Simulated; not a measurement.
## SnO$_{2}$: geometry relaxation (part 3 of 3)

Continued. System: SnO$_{2}$ (slab, 18 atoms in the cell). Method: DFT PBEsol, scalar-relativistic, plane waves, PAW, no spin polarisation; cutoff 420 eV, 4×6×1 k-mesh, Gaussian smearing of 0.05 eV. The structure derives from an entry of the Crystallography Open Database. The input holds or restrains some coordinates. It belongs to a series of runs on one base structure; here: upper atoms moved at random (sigma 0.25 Å), then relaxed.

Output, continued:
```
--- Relaxed structure (8 steps of the walk, 8 accepted, 0 SCFs on fresh bases) ---
  F+E_penalty+E_count = -42423.76984023 eV   max|allowed force component| = 2.872e-3 eV/Å
  atoms:
    - { symbol: O, position: [0.25, 0.1937234956, 0.34695411] }
    - { symbol: O, position: [0.75, 0.1937234956, 0.34695411] }
    - { symbol: Sn, position: [0.0, 0.0, 0.38969244160000005] }
    - { symbol: Sn, position: [0.5, 0.0, 0.38969244160000005] }
    - { symbol: O, position: [0.25, 0.8062765044, 0.4324307732] }
    - { symbol: O, position: [0.75, 0.8062765044, 0.4324307732] }
    - { symbol: O, position: [0.0, 0.3062765044, 0.4572616684] }
    - { symbol: O, position: [0.5, 0.3062765044, 0.4572616684] }
    - { symbol: Sn, position: [0.2500018506179521, 0.4952272804721463, 0.5001245758575396] }
    - { symbol: Sn, position: [0.7500025135262008, 0.49522627617069365, 0.5001200943285776] }
    - { symbol: O, position: [1.1583846795597613e-6, 0.7040082037852164, 0.540792416920706] }
    - { symbol: O, position: [0.5000092252173942, 0.7040061573857921, 0.5407936125097355] }
    - { symbol: O, position: [0.25001130698443313, 0.21949506205454708, 0.5725682394769451] }
    - { symbol: O, position: [0.7500081790075851, 0.21944977925898368, 0.572552151871289] }
    - { symbol: Sn, position: [2.1896929579545146e-5, -0.016658975655983326, 0.6116958638021995] }
    - { symbol: Sn, position: [0.5000195425516868, -0.016657347597248094, 0.6116974634279241] }
    - { symbol: O, position: [0.2500199006762274, 0.856837889194808, 0.6600196399699705] }
    - { symbol: O, position: [0.7500254619593805, 0.8569915375940881, 0.6600393868108185] }
```

Trajectory as extended XYZ (Å, eV, eV/Å), 8 frames, from step=1 to step=8:
```
18
Lattice="6.4241 0.0000 0.0000 0.0000 4.7690 0.0000 0.0000 0.0000 21.6167" Properties=species:S:1:pos:R:3:forces:R:3 step=1 energy=-42414.76287
O     1.6060    0.9239    7.5000    0.0355  -1.2714   0.3135
O     4.8181    0.9239    7.5000   -0.0299  -1.2688   0.2860
Sn    0.0000    0.0000    8.4239   -0.0308   2.1167  -0.6841
Sn    3.2121    0.0000    8.4239    0.0387   1.9444  -0.8813
O     1.6060    3.8451    9.3477    0.0926  -0.7947   0.0918
O     4.8181    3.8451    9.3477   -0.0783  -0.7869   0.0645
O     0.0000    1.4606    9.8845    0.0481  -0.3224   0.2003
O     3.2121    1.4606    9.8845    0.2561   0.1104   1.1740
Sn    1.5989    2.3902   10.8280   -0.2584   1.7671  -2.2915
Sn    4.8469    2.3680   10.8142   -0.1298   1.2293  -0.9052
O    -0.0204    3.3527   11.6905   -0.0372   2.1084   0.4265
O     3.2074    3.4034   11.6858    0.9958   0.3419   0.0101
O     1.5088    1.4446   12.4741    2.9426  -1.5441   1.0298
O     5.2426    1.2858   12.5500  -19.1213  12.2647  -9.1830
Sn   -0.0086    0.4105   13.0972   17.0131 -16.2451  12.1692
Sn    3.3752    0.1450   13.0712   -1.8605  -1.4035   5.6451
O     2.0248    4.3590   14.6449   -0.8179   1.1373  -3.5336
O     4.6410    4.6066   14.7739    0.9417   0.6166  -3.9325
18
Lattice="6.4241 0.0000 0.0000 0.0000 4.7690 0.0000 0.0000 0.0000 21.6167" Properties=species:S:1:pos:R:3:forces:R:3 step=2 energy=-42420.95390
O     1.6060    0.9239    7.5000    0.0144  -1.3435   0.2328
O     4.8181    0.9239    7.5000   -0.0120  -1.3303   0.2281
Sn    0.0000    0.0000    8.4239   -0.0061   2.3083  -0.4134
Sn    3.2121    0.0000    8.4239    0.0117   2.2173  -0.5039
O     1.6060    3.8451    9.3477    0.0692  -0.5897  -0.2330
O     4.8181    3.8451    9.3477   -0.0293  -0.5031  -0.3889
O     0.0000    1.4606    9.8845    0.1983  -0.0501   0.0960
O     3.2121    1.4606    9.8845    0.1463   0.2736   0.8832
Sn    1.5955    2.4198   10.8179   -0.0836   0.6764  -0.3894
Sn    4.8508    2.4058   10.7924   -0.1577   0.1414   0.5485
O    -0.0200    3.4218   11.6961    0.3914   1.2797   0.4312
O     3.2332    3.4260   11.6964    0.4457   0.2906   0.0426
O     1.5805    1.3744   12.4852    1.5360  -1.1224   0.3145
O     5.1390    1.2554   12.5080   -5.4960   2.5273  -3.1756
Sn    0.0568    0.3051   13.2500    3.5681  -5.1378   4.6080
Sn    3.3161    0.0943   13.2029   -0.0632  -0.2970   2.0378
O     1.9294    4.3896   14.5371   -2.1073   0.5873  -2.0194
O     4.7156    4.6192   14.6449    1.5738   0.0715  -2.2975
18
Lattice="6.4241 0.0000 0.0000 0.0000 4.7690 0.0000 0.0000 0.0000 21.6167" Properties=species:S:1:pos:R:3:forces:R:3 step=3 energy=-42422.84209
O     1.6060    0.9239    7.5000    0.0014  -1.3732   0.2160
O     4.8181    0.9239    7.5000   -0.0037  -1.3567   0.2147
Sn    0.0000    0.0000    8.4239   -0.0028   2.3520  -0.3791
Sn    3.2121    0.0000    8.4239    0.0038   2.3193  -0.3954
O     1.6060    3.8451    9.3477    0.0521  -0.6239  -0.1767
O     4.8181    3.8451    9.3477    0.0254  -0.5465  -0.3204
O     0.0000    1.4606    9.8845    0.2304   0.3019   0.3692
O     3.2121    1.4606    9.8845    0.1197   0.5017   0.9451
Sn    1.5970    2.4323   10.8315    0.0741   0.0245   0.0582
Sn    4.8531    2.4222   10.8103   -0.1453  -0.0473   0.1757
O     0.0009    3.4732   11.7176    0.2047   0.6056   0.5152
O     3.2496    3.4484   11.7070    0.2261   0.2793   0.4142
O     1.6215    1.2913   12.4928    0.7445  -0.4244  -0.1284
O     5.0628    1.2064   12.4446   -2.4962   0.6707  -1.0577
Sn    0.0494    0.2230   13.3442    1.7745  -2.2173   0.8220
Sn    3.3152    0.0747   13.2751   -0.2199   0.1623  -0.4657
O     1.7800    4.4180   14.4150   -1.5276  -0.2399  -0.2218
O     4.8219    4.5924   14.5465    0.9394  -0.3884  -0.5860
18
Lattice="6.4241 0.0000 0.0000 0.0000 4.7690 0.0000 0.0000 0.0000 21.6167" Properties=species:S:1:pos:R:3:forces:R:3 step=4 energy=-42423.51497
O     1.6060    0.9239    7.5000   -0.0074  -1.3820   0.2121
O     4.8181    0.9239    7.5000    0.0016  -1.3651   0.2137
Sn    0.0000    0.0000    8.4239   -0.0135   2.3479  -0.3965
Sn    3.2121    0.0000    8.4239    0.0102   2.3564  -0.3765
O     1.6060    3.8451    9.3477    0.0508  -0.6668  -0.0911
O     4.8181    3.8451    9.3477    0.0364  -0.6527  -0.1613
O     0.0000    1.4606    9.8845    0.2495   0.3799   0.5130
O     3.2121    1.4606    9.8845    0.0558   0.4837   0.7288
Sn    1.6078    2.4246   10.8309    0.1978  -0.1086  -0.0836
Sn    4.8418    2.4136   10.8189   -0.1281  -0.2125   0.1225
O     0.0168    3.4555   11.7252    0.1087   0.0840   0.1482
O     3.2562    3.4353   11.7336   -0.1096   0.0180   0.0711
O     1.6603    1.2135   12.4482    0.1515  -0.3344   0.0510
O     4.9376    1.1279   12.3959   -0.8952   0.3435  -0.4599
Sn    0.0571    0.1051   13.2762    0.1428  -0.6758  -0.1680
Sn    3.2604    0.0258   13.2857    0.3888   0.0801  -0.2058
O     1.6494    4.3084   14.3650   -0.0022  -0.2348  -0.0647
O     4.8863    4.4511   14.4292   -0.2364  -0.4570  -0.0516
18
Lattice="6.4241 0.0000 0.0000 0.0000 4.7690 0.0000 0.0000 0.0000 21.6167" Properties=species:S:1:pos:R:3:forces:R:3 step=5 energy=-42423.70762
O     1.6060    0.9239    7.5000   -0.0032  -1.3553   0.2175
O     4.8181    0.9239    7.5000   -0.0027  -1.3503   0.2241
Sn    0.0000    0.0000    8.4239    0.0185   2.2819  -0.4151
Sn    3.2121    0.0000    8.4239   -0.0229   2.2798  -0.4207
O     1.6060    3.8451    9.3477    0.0431  -0.7575  -0.0146
O     4.8181    3.8451    9.3477    0.0187  -0.6947  -0.1042
O     0.0000    1.4606    9.8845    0.1356   0.1823   0.3528
O     3.2121    1.4606    9.8845    0.0485   0.2114   0.3589
Sn    1.6144    2.3884   10.8194    0.0640  -0.1586   0.1126
Sn    4.8261    2.3920   10.8075    0.0323  -0.0507  -0.0687
O     0.0202    3.3992   11.7059   -0.1590  -0.0757  -0.0488
O     3.2399    3.3986   11.7161   -0.0501  -0.1210  -0.1082
O     1.6456    1.1078   12.4077   -0.0872   0.0740  -0.2150
O     4.8507    1.0841   12.3480   -0.1426  -0.2071   0.2546
Sn    0.0099   -0.0071   13.2255    0.3584  -0.0200   0.0335
Sn    3.2486   -0.0346   13.2515   -0.2528   0.0897   0.0427
O     1.6110    4.1937   14.2864    0.1705  -0.2336   0.1159
O     4.8576    4.2658   14.3718   -0.1677  -0.0902  -0.3148
18
Lattice="6.4241 0.0000 0.0000 0.0000 4.7690 0.0000 0.0000 0.0000 21.6167" Properties=species:S:1:pos:R:3:forces:R:3 step=6 energy=-42423.76832
O     1.6060    0.9239    7.5000   -0.0002  -1.3262   0.2264
O     4.8181    0.9239    7.5000   -0.0004  -1.3259   0.2283
Sn    0.0000    0.0000    8.4239    0.0002   2.1796  -0.4440
Sn    3.2121    0.0000    8.4239   -0.0006   2.1797  -0.4433
O     1.6060    3.8451    9.3477    0.0013  -0.8164   0.0338
O     4.8181    3.8451    9.3477    0.0041  -0.8098   0.0214
O     0.0000    1.4606    9.8845    0.0176   0.0056   0.2329
O     3.2121    1.4606    9.8845    0.0010   0.0056   0.2303
Sn    1.6070    2.3650   10.8137   -0.0023   0.0208  -0.0594
Sn    4.8188    2.3652   10.8125    0.0036   0.0149  -0.0680
O     0.0008    3.3625   11.6925   -0.0008   0.0095   0.0247
O     3.2150    3.3647   11.6905   -0.0121   0.0003   0.0298
O     1.6097    1.0539   12.3788   -0.0100  -0.0519   0.0837
O     4.8203    1.0494   12.3723   -0.0045  -0.0511   0.0980
Sn    0.0020   -0.0716   13.2280    0.0045  -0.0340  -0.1280
Sn    3.2149   -0.0735   13.2291   -0.0006  -0.0264  -0.1270
O     1.6077    4.0799   14.2618    0.0057   0.0190   0.0456
O     4.8212    4.0953   14.2737   -0.0056   0.0093   0.0162
18
Lattice="6.4241 0.0000 0.0000 0.0000 4.7690 0.0000 0.0000 0.0000 21.6167" Properties=species:S:1:pos:R:3:forces:R:3 step=7 energy=-42423.76965
O     1.6060    0.9239    7.5000    0.0000  -1.3240   0.2293
O     4.8181    0.9239    7.5000    0.0000  -1.3231   0.2288
Sn    0.0000    0.0000    8.4239    0.0005   2.1744  -0.4514
Sn    3.2121    0.0000    8.4239   -0.0005   2.1746  -0.4510
O     1.6060    3.8451    9.3477   -0.0004  -0.8096   0.0213
O     4.8181    3.8451    9.3477    0.0004  -0.8091   0.0197
O     0.0000    1.4606    9.8845    0.0030  -0.0383   0.1805
O     3.2121    1.4606    9.8845   -0.0030  -0.0384   0.1797
Sn    1.6060    2.3623   10.8098    0.0002  -0.0083   0.0530
Sn    4.8181    2.3621   10.8093    0.0000  -0.0062   0.0547
O    -0.0002    3.3575   11.6906    0.0000  -0.0141  -0.0295
O     3.2123    3.3578   11.6902    0.0005  -0.0146  -0.0273
O     1.6063    1.0482   12.3787   -0.0006   0.0214  -0.0383
O     4.8180    1.0467   12.3770    0.0007   0.0253  -0.0361
Sn    0.0001   -0.0784   13.2211    0.0000  -0.0066   0.0462
Sn    3.2123   -0.0789   13.2215   -0.0002  -0.0054   0.0438
O     1.6061    4.0862   14.2663    0.0001   0.0021  -0.0087
O     4.8184    4.0891   14.2685   -0.0004   0.0009  -0.0142
18
Lattice="6.4241 0.0000 0.0000 0.0000 4.7690 0.0000 0.0000 0.0000 21.6167" Properties=species:S:1:pos:R:3:forces:R:3 step=8 energy=-42423.76984
O     1.6060    0.9239    7.5000    0.0000  -1.3232   0.2286
O     4.8181    0.9239    7.5000    0.0000  -1.3231   0.2286
Sn    0.0000    0.0000    8.4239    0.0001   2.1715  -0.4504
Sn    3.2121    0.0000    8.4239   -0.0001   2.1716  -0.4504
O     1.6060    3.8451    9.3477    0.0001  -0.8172   0.0313
O     4.8181    3.8451    9.3477    0.0001  -0.8169   0.0308
O     0.0000    1.4606    9.8845    0.0007  -0.0324   0.1909
O     3.2121    1.4606    9.8845   -0.0004  -0.0324   0.1909
Sn    1.6060    2.3617   10.8110    0.0002   0.0029  -0.0004
Sn    4.8181    2.3617   10.8109   -0.0002   0.0028   0.0001
O     0.0000    3.3574   11.6901    0.0000   0.0004  -0.0004
O     3.2121    3.3574   11.6902    0.0000   0.0005  -0.0004
O     1.6061    1.0468   12.3770    0.0000  -0.0003   0.0004
O     4.8182    1.0465   12.3767    0.0002  -0.0002   0.0010
Sn    0.0001   -0.0794   13.2228   -0.0006  -0.0015  -0.0006
Sn    3.2122   -0.0794   13.2229    0.0002  -0.0018  -0.0008
O     1.6062    4.0862   14.2674    0.0001   0.0002   0.0007
O     4.8183    4.0870   14.2679   -0.0003  -0.0006   0.0002
```

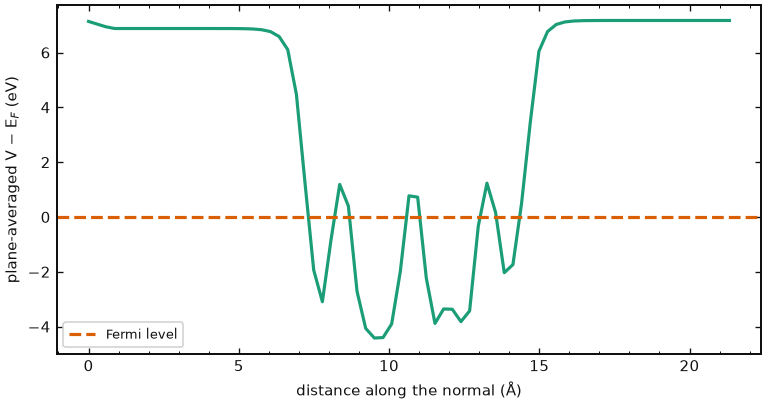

Figure 1. Plane average of the electrostatic potential energy of an electron across the cell, from the Fermi level. The vacuum level lies 7.17 eV above the Fermi level on the upper side and 6.88 eV on the lower.

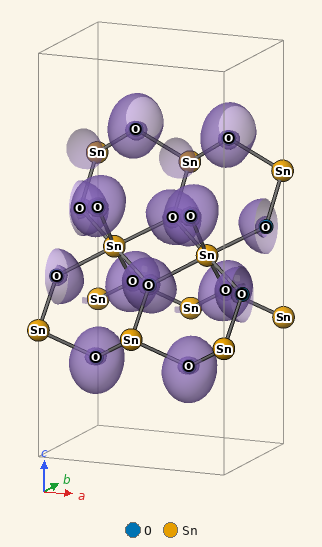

Figure 2. Isosurface of the ELF at 0.65 (purple), seen slightly off an axis. Only the valence region is drawn (cores and ρ < 0.01 e/Å³ removed). Sticks mark near contacts. Profiles from the grid: Sn–O (2.01 Å): the ELF is about 0.30 at the midpoint. Sn–O (2.06 Å): the ELF is about 0.25 at the midpoint. In a PAW calculation such maps are meaningful between the atoms, not at the nuclei.

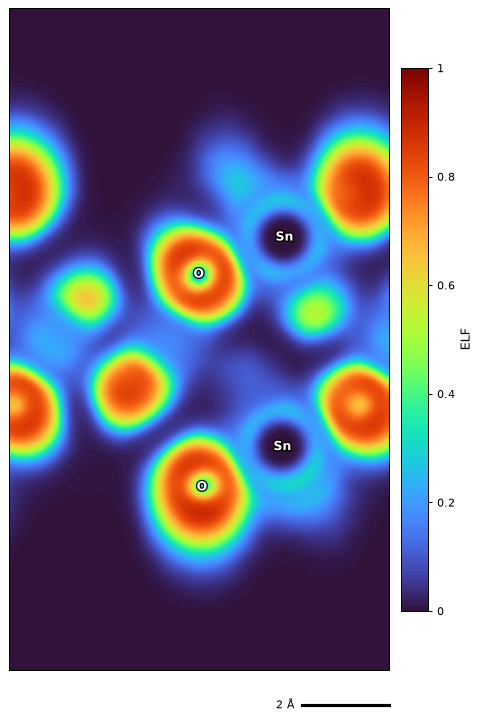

Figure 3. ELF on the (110) plane of the calculation cell, a cut from vacuum to vacuum. The section cuts through O and Sn sites. Sn–O (2.07 Å): the ELF is about 0.30 at the midpoint. Sn–O (2.14 Å): the ELF is about 0.25 at the midpoint.

The run was set up as follows.

The input:
```yaml
crystal:
  lattice:
    - [6.4241368321, 0.0, 0.0]
    - [0.0, 4.7689689447, 0.0]
    - [0.0, 0.0, 21.616691613]
  atoms:
    - { symbol: O, position: [0.25, 0.1937234956, 0.34695411] }
    - { symbol: O, position: [0.75, 0.1937234956, 0.34695411] }
    - { symbol: Sn, position: [0.0, 0.0, 0.3896924416] }
    - { symbol: Sn, position: [0.5, 0.0, 0.3896924416] }
    - { symbol: O, position: [0.25, 0.8062765044, 0.4324307732] }
    - { symbol: O, position: [0.75, 0.8062765044, 0.4324307732] }
    - { symbol: O, position: [0.0, 0.3062765044, 0.4572616684] }
    - { symbol: O, position: [0.5, 0.3062765044, 0.4572616684] }
    - { symbol: Sn, position: [0.2488878546, 0.5011915401, 0.5009102212] }
    - { symbol: Sn, position: [0.7544838534, 0.4965379385, 0.5002696013] }
    - { symbol: O, position: [-0.003174413, 0.7030144179, 0.5408086439] }
    - { symbol: O, position: [0.4992761471, 0.7136502544, 0.5405931588] }
    - { symbol: O, position: [0.2348667041, 0.3029107251, 0.5770577689] }
    - { symbol: O, position: [0.8160860945, 0.2696168045, 0.5805704631] }
    - { symbol: Sn, position: [-0.0013435231, 0.0860740219, 0.6058827379] }
    - { symbol: Sn, position: [0.5253876114, 0.0304145089, 0.604682082] }
    - { symbol: O, position: [0.3151847923, 0.9140321073, 0.6774791169] }
    - { symbol: O, position: [0.7224289954, 0.9659593038, 0.6834469021] }
basis:
  ecutwfc: 420
kpoints:
  mp_grid: { grid: [4, 6, 1] }
hamiltonian:
  xc: pbesol
scf:
  occupations: { method: gaussian, width: 0.05 }
output:
  forces: true
  eigenvalues: true
  write_density: true
  write_potential: true
  elf: true
  volumetric_format: npy
relax:
  adjacent_minimum: "off"
  f_tol: 0.02
  max_steps: 90
  constraints: [{ sites: [0, 1, 2, 3, 4, 5, 6, 7] }]
efield:
  axis: 3
  dipole_correction: true
  ramp_width: 0.04
```

Launch command:
```bash
dft run input.yaml --threads 4 --pin off --max-ram 10240MiB --backend cpu --events-out ev --progress --plain --runs-dir out
```

Key numbers:

- outcome: converged under the restraints of the input
- electrons treated: 156
- free energy: −42423.7698 eV
- vacuum level above the Fermi level, top face: 7.17 eV
- vacuum level above the Fermi level, bottom face: 6.88 eV
- Fermi energy: −1.401 eV
- gap on the k-point mesh: 1.39 eV
- final volume: 662.26 Å³
- vacuum level above the Fermi level (upper face): 7.17 eV
- largest force (length of the vector) at the end, held atoms and coordinates included: 2.218 eV/Å
- hardware: 4 threads of AMD EPYC (Zen 3), 32 GiB of memory available, shared host
- wall time: 4.5 min (CPU time 17 min)
- peak memory: 1.9 GiB

Notes:

Warnings of the run: the exchange-correlation potential is rough where the density is thin.
